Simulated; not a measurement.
# What a change does: single-point calculation on Al$_{2}$Ru

System: Al$_{2}$Ru (Fddd, 6 atoms in the cell).
Method of the first run: DFT, PBE, plane waves, PAW, no spin polarisation.

The structure derives from a Materials Project entry. Text and figures count atoms from 1; the logs count them from 0 in places.

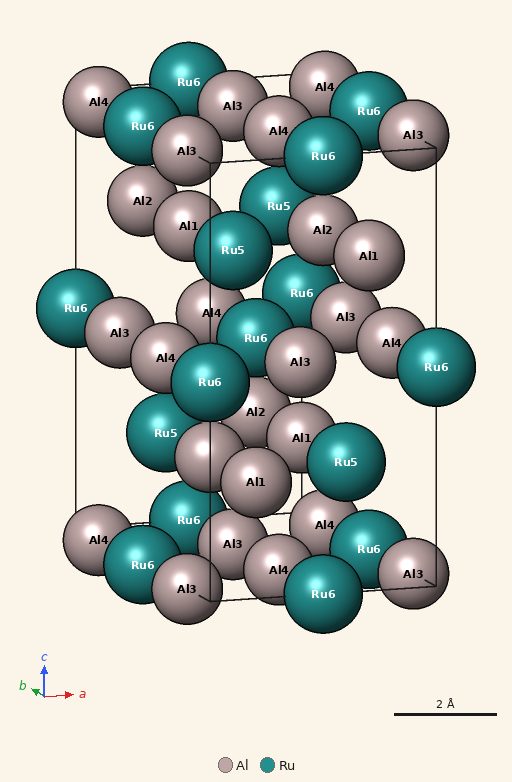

Fig. 1: The input geometry (spheres-only view of the cell 4 times as large as that of the calculation, set on its symmetry axes, seen slightly off an axis; atoms are numbered from 1 in the order of the input). An atom can appear more than once, as a periodic image.

## Input file, the first run
```yaml
crystal:
  lattice:
    - [0.0, 4.0263163746, 4.4177033641]
    - [2.3690655006, 0.0, 4.4177033641]
    - [2.3690655006, 4.0263163746, 0.0]
  atoms:
    - { symbol: Al, position: [0.0790116663, 0.4209883337, 0.0790116663] }
    - { symbol: Al, position: [0.4209883337, 0.0790116663, 0.4209883337] }
    - { symbol: Al, position: [0.1709883337, 0.8290116663, 0.1709883337] }
    - { symbol: Al, position: [0.8290116663, 0.1709883337, 0.8290116663] }
    - { symbol: Ru, position: [0.75, 0.75, 0.75] }
    - { symbol: Ru, position: [0.5, 0.5, 0.5] }
basis:
  ecutwfc: 420
kpoints:
  mp_grid: { grid: [10, 10, 10] }
hamiltonian:
  xc: pbe
scf:
  occupations: { method: gaussian, width: 0.01 }
  algorithm: density_mixing
output:
  forces: true
  eigenvalues: true
  stress: true
```

Command:
```bash
dft run input.yaml --threads 2 --pin off --max-ram 5120MiB --backend cpu --events-out ev --progress --plain --runs-dir out
```

Hardware: 2 threads of Intel Xeon @ 2.50GHz (Skylake/Cascade Lake), 189 GiB of memory available, shared host.

## Output, shortened to warnings, some set-up lines, iterations and results (the first run)
```
Basis set: ecut = 420 eV, 1633 PW (Γ), exchange–correlation on 80×72×64 points (8 copies of the dense FFT grid, shifted against one another)
Symmetry: 8 space group operations
k-points: 171 of 1000
Initial density: superposition of atomic densities (neutral atoms: chi_scale 0, normalization atom), corrected by the library's trained network
[...]
SCF iter   1: F=—  HF=-13911.548013 eV  |F-HF|=—  |Δ(HF+E_count)|=         —  Δρ=3.73e-3  dr2=1.11e-2  ethr=1.77e-3  ⟨swp⟩=7.0  Hψ=22613  notcnv=0
SCF iter   2: F=—  HF=-13911.547120 eV  |F-HF|=—  |Δ(HF+E_count)|=   8.94e-4  Δρ=1.55e-3  dr2=8.99e-4  ethr=2.51e-5  ⟨swp⟩=2.4  Hψ=9467  notcnv=0  defer=247
SCF iter   3: F=—  HF=-13911.547404 eV  |F-HF|=—  |Δ(HF+E_count)|=   2.85e-4  Δρ=4.12e-4  dr2=4.49e-5  ethr=2.04e-6  ⟨swp⟩=2.3  Hψ=7684  notcnv=0  defer=76
SCF iter   4: F=—  HF=-13911.547400 eV  |F-HF|=—  |Δ(HF+E_count)|=   4.03e-6  Δρ=2.46e-5  dr2=3.92e-7  ethr=1.02e-7  ⟨swp⟩=2.2  Hψ=7108  notcnv=0  defer=76
SCF iter   5: F=-13911.547400 eV  HF=-13911.547400 eV  |F-HF|=5.29e-10  |Δ(HF+E_count)|=   4.58e-8  Δρ=6.02e-6  dr2=1.22e-8  ethr=8.90e-10  ⟨swp⟩=2.5  Hψ=8052  notcnv=0  …
SCF iter   6: F=-13911.547400 eV  HF=-13911.547400 eV  |F-HF|=4.00e-10  |Δ(HF+E_count)|=   2.30e-9  Δρ=1.02e-6  dr2=6.27e-10  ethr=2.78e-11  ⟨swp⟩=3.4  Hψ=14843  notcnv=0
SCF 1 converged in 6 iterations: F = -13911.547400 eV  dr2 = 6.27e-10
SCF converged after 6 iterations
Free energy (F): -13911.547400 eV
Harris-Foulkes:  -13911.547400 eV  (|F-HF|=4.00e-10)
Internal energy: -13911.547400 eV  (E = F + TS)
E sigma→0 (E₀):  -13911.547400 eV
Fermi energy:    13.842689 eV
--- Per-component energies (eV) ---
  E_band       = -300.784950
  E_kinetic    = 1130.734434
  E_local      = -4243.146071  (includes V_loc(G=0)·N_el)
  E_nonlocal   = 728.508439
  E_hartree    = 1571.731993
  E_xc         = -544.554343
  E_vxc        = -600.171631  (∫ρ·V_xc dr)
  E_paw        = -8792.773437  (= ΣΔE_a)
  E_vpaw       = -460.174546  (= ΣTr[D̂ρ^β])
  E_aug_tail   = -0.000373  (compensation charges beyond the density's cutoff)
  E_ewald      = -3762.048042
  E_smearing   = -0.000000  (= −TS)
  E_closure    = -0.000000  (closes the sum)
  Σ components = -13911.547400   (vs F -13911.547400, Δ=0.00e0)
--- Forces (eV/Å), atoms counted from 1 ---
  atom   1  Al     0.00000000     0.00329489     0.00000000
  atom   2  Al    -0.00000000    -0.00329489    -0.00000000
  atom   3  Al    -0.00000000    -0.00329489    -0.00000000
  atom   4  Al     0.00000000     0.00329489     0.00000000
  atom   5  Ru     0.00000000    -0.00000000    -0.00000000
  atom   6  Ru    -0.00000000     0.00000000     0.00000000
  max |Σ_I F_I| component: 0.00e0 eV/Å
--- Stress (GPa, compression-positive) ---
       -0.026052      -0.000000      -0.000000
       -0.000000      -0.003102       0.000000
       -0.000000       0.000000      -0.011236
  P = ⅓ Tr σ = -0.0135 GPa (-0.135 kbar)
```

For the second run the input was changed thus:
```diff
+  dispersion: d4
-  algorithm: density_mixing
+  mixing: { preconditioner: kerker }
```

How does the second run compare with the first run?

The total energies belong to different models, so their difference says nothing on which is more stable or more accurate. The pressure goes from −0.01 to −4.74 GPa. The dispersion correction adds attraction between all atoms, which pulls the cell inwards and lowers the pressure. The number of SCF iterations is the same.

## Output, shortened to warnings, some set-up lines, iterations and results (the second run)
```
Basis set: ecut = 420 eV, 1633 PW (Γ), exchange–correlation on 80×72×64 points (8 copies of the dense FFT grid, shifted against one another)
Symmetry: 8 space group operations
k-points: 171 of 1000
Initial density: superposition of atomic densities (neutral atoms: chi_scale 0, normalization atom), corrected by the library's trained network
[...]
SCF iter   1: F=—  HF=-13914.156317 eV  |F-HF|=—  |Δ(HF+E_count)|=         —  Δρ=3.73e-3  dr2=1.11e-2  ethr=1.77e-3  ⟨swp⟩=7.0  Hψ=22613  notcnv=0
SCF iter   2: F=—  HF=-13914.155920 eV  |F-HF|=—  |Δ(HF+E_count)|=   3.98e-4  Δρ=2.00e-3  dr2=2.49e-3  ethr=2.51e-5  ⟨swp⟩=2.6  Hψ=9747  notcnv=0  defer=246
SCF iter   3: F=—  HF=-13914.155843 eV  |F-HF|=—  |Δ(HF+E_count)|=   7.64e-5  Δρ=9.42e-4  dr2=7.52e-4  ethr=5.66e-6  ⟨swp⟩=2.8  Hψ=8204  notcnv=0  defer=77
SCF iter   4: F=—  HF=-13914.155744 eV  |F-HF|=—  |Δ(HF+E_count)|=   9.95e-5  Δρ=1.03e-4  dr2=7.40e-6  ethr=1.71e-6  ⟨swp⟩=2.1  Hψ=6782  notcnv=0  defer=77
SCF iter   5: F=—  HF=-13914.155704 eV  |F-HF|=—  |Δ(HF+E_count)|=   3.92e-5  Δρ=2.25e-5  dr2=4.04e-7  ethr=1.68e-8  ⟨swp⟩=2.0  Hψ=7354  notcnv=0  defer=77
SCF iter   6: F=-13914.155704 eV  HF=-13914.155704 eV  |F-HF|=6.90e-9  |Δ(HF+E_count)|=   4.34e-8  Δρ=3.67e-6  dr2=1.17e-8  ethr=2.27e-10  ⟨swp⟩=6.1  Hψ=18645  notcnv=0
SCF 1 converged in 6 iterations: F = -13914.155704 eV  dr2 = 1.17e-8
SCF converged after 6 iterations
Free energy (F): -13914.155704 eV
Harris-Foulkes:  -13914.155704 eV  (|F-HF|=6.90e-9)
Internal energy: -13914.155704 eV  (E = F + TS)
E sigma→0 (E₀):  -13914.155704 eV
Fermi energy:    13.842668 eV
--- Per-component energies (eV) ---
  E_band       = -300.786342
  E_kinetic    = 1130.735840
  E_local      = -4243.155075  (includes V_loc(G=0)·N_el)
  E_nonlocal   = 728.510697
  E_hartree    = 1571.738344
  E_xc         = -544.554391
  E_vxc        = -600.171696  (∫ρ·V_xc dr)
  E_paw        = -8792.774399  (= ΣΔE_a)
  E_vpaw       = -460.175362  (= ΣTr[D̂ρ^β])
  E_aug_tail   = -0.000373  (compensation charges beyond the density's cutoff)
  E_ewald      = -3762.048042
  E_disp       = -2.608304  (pairwise vdW)
  E_smearing   = -0.000000  (= −TS)
  E_closure    = -0.000000  (closes the sum)
  Σ components = -13914.155704   (vs F -13914.155704, Δ=0.00e0)
--- Forces (eV/Å), atoms counted from 1 ---
  atom   1  Al     0.00000000     0.00171084     0.00000000
  atom   2  Al    -0.00000000    -0.00171084    -0.00000000
  atom   3  Al    -0.00000000    -0.00171084    -0.00000000
  atom   4  Al     0.00000000     0.00171084     0.00000000
  atom   5  Ru     0.00000000    -0.00000000    -0.00000000
  atom   6  Ru    -0.00000000     0.00000000     0.00000000
  max |Σ_I F_I| component: 0.00e0 eV/Å
--- Stress (GPa, compression-positive) ---
       -4.801573      -0.000000       0.000000
       -0.000000      -4.689181       0.000000
        0.000000       0.000000      -4.740220
  P = ⅓ Tr σ = -4.7437 GPa (-47.437 kbar)
```

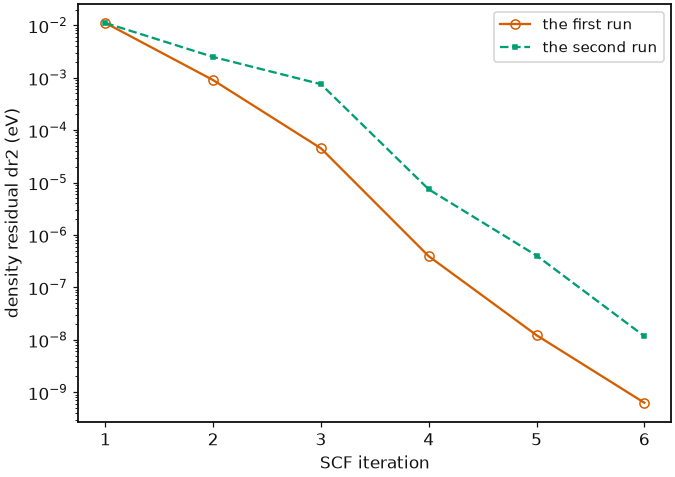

Fig. 2: Convergence of the two runs: density residual dr2 against the SCF iteration. The first run takes 6 iterations in all, and the second run takes 6.

## The two runs side by side

```tsv
quantity	the first run	the second run
outcome	converged	converged
free energy per atom (eV)	−2318.5912	−2319.0260
gap on the mesh (eV)	0.09	0.09
pressure (GPa)	−0.01	−4.74
largest force (eV/Å)	0.003	0.002
SCF iterations	6	6
irreducible k-points	171	171
plane waves at Γ	1633	1633
wall time (shared host)	21 s	22 s
```
